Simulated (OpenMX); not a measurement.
# InP: 7 runs along one coordinate

System: InP (2 atoms in the cell).
Method: Kohn-Sham DFT of a periodic cell, PBE, OpenMX 2013 PBE set, no spin polarisation (OpenMX 3.8.5).

The 7 runs differ only in the geometry, by an even scaling of the cell at fixed fractional positions. The structure derives from a Materials Project entry.

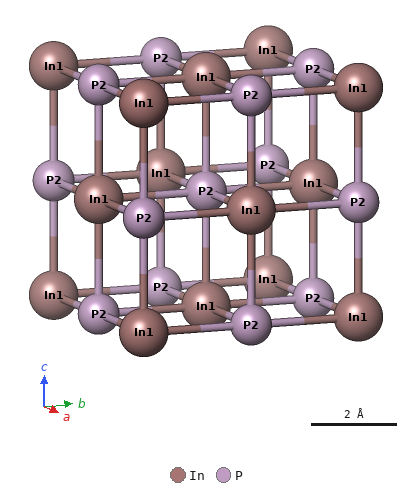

Figure 1. The structure of run 4 (ball-and-stick view of the cell 4 times as large as that of the calculation, set on its symmetry axes, seen slightly off an axis; atoms are numbered from 1 in the order of the input).

## Input of run 4
```
System.CurrrentDirectory             ./
System.Name                          InP
DATA.PATH                            ./DFT_DATA13
level.of.stdout                      1
level.of.fileout                     0
Species.Number                       2
<Definition.of.Atomic.Species
  In  In7.0-s3p2d2           In_PBE13
  P   P7.0-s2p2d1f1          P_PBE13
Definition.of.Atomic.Species>

Atoms.Number                         2
Atoms.SpeciesAndCoordinates.Unit     FRAC
<Atoms.SpeciesAndCoordinates
    1  In    0.0000000000    0.0000000000    0.0000000000   6.500  6.500
    2  P     0.5000000000    0.5000000000    0.5000000000   2.500  2.500
Atoms.SpeciesAndCoordinates>

Atoms.UnitVectors.Unit               Ang
<Atoms.UnitVectors
     0.0000000000    2.7688340000    2.7688340000
     2.7688340000    0.0000000000    2.7688340000
     2.7688340000    2.7688340000    0.0000000000
Atoms.UnitVectors>

scf.XcType                           GGA-PBE
scf.SpinPolarization                 off
scf.ElectronicTemperature            580.226
scf.energycutoff                     500.0
scf.maxIter                          100
scf.EigenvalueSolver                 band
scf.Kgrid                            9 9 9
scf.Mixing.Type                      rmm-diisk
scf.Init.Mixing.Weight               0.05
scf.Min.Mixing.Weight                0.001
scf.Max.Mixing.Weight                0.3
scf.Mixing.History                   25
scf.Mixing.StartPulay                8
scf.criterion                        1.0e-8
scf.stress.tensor                    on
MD.Type                              nomd
```

Command:
```bash
openmx InP.dat -nt 1 > InP.std
```

Lattice vectors (Å) and fractional positions of run 4:
```
   0.000000    2.768834    2.768834
   2.768834    0.000000    2.768834
   2.768834    2.768834    0.000000
In  0.000000  0.000000  0.000000
P   0.500000  0.500000  0.500000
```

Run 6 has the same physical settings and fractional positions; its lattice vectors (Å) are:
```
   0.000000    2.805270    2.805270
   2.805270    0.000000    2.805270
   2.805270    2.805270    0.000000
```

## Results, with one run withheld

```tsv
run	volume per atom (Å³)	free energy per atom, from the lowest run given (meV)
1	19.953	32.76
2	20.378	17.20
3	20.803	7.05
4	21.227	1.48
5	21.652	0.00
6	22.076	?
7	22.501	7.84
```

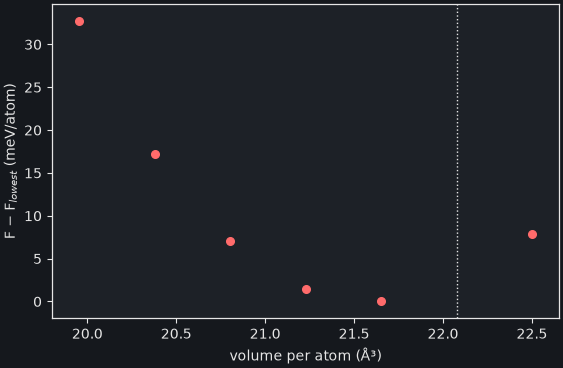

Figure 2. Free energy per atom of the runs given; the dotted line marks run 6.

Estimate the energy of run 6 from the others.

A cubic polynomial in V^(−2/3) (the Birch–Murnaghan form), fitted to the 6 runs given, misses them by at most 0.05 meV per atom. With x = V^(−2/3) − 0.13113 Å⁻², it reads F = 3.1309 + 2886.3 x + 6.7047e+05 x² + 2.477e+06 x³ (meV per atom). At run 6 it gives 2.29 meV per atom, and the run itself gives 2.18. The fit has its minimum at 21.595 Å³ per atom, where V d²F/dV² gives 71.7 GPa: the bulk modulus at this level, since symmetry fixes the shape and the positions.

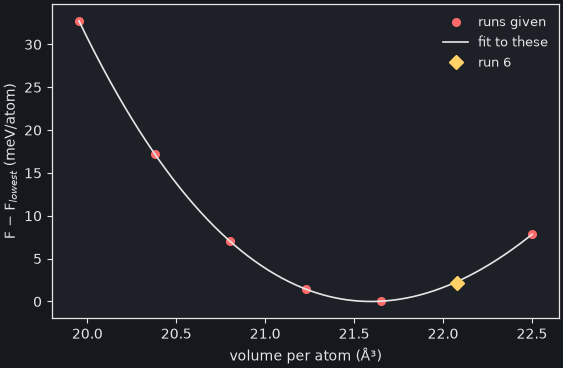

Figure 3. The fit and the withheld run.

## Some lines of the output (run 6)
```
[...]
  Cell_Volume =    297.954946689213 (Bohr^3)
        Total energy (Hartree) at MD = 1
   kloop=0
   kloop=1
   kloop=364
```

Notes: Points of doubt noted for this run: few d functions beyond semicore. With a small basis of atomic orbitals these values can differ much from converged plane-wave results.

Timing: 7 timed runs behind this (PBE single point; inputs of 2 atoms) took 66 to 76 s of wall time each (median 72 s), on one thread of Arm Neoverse V2. The hosts were shared with other jobs.
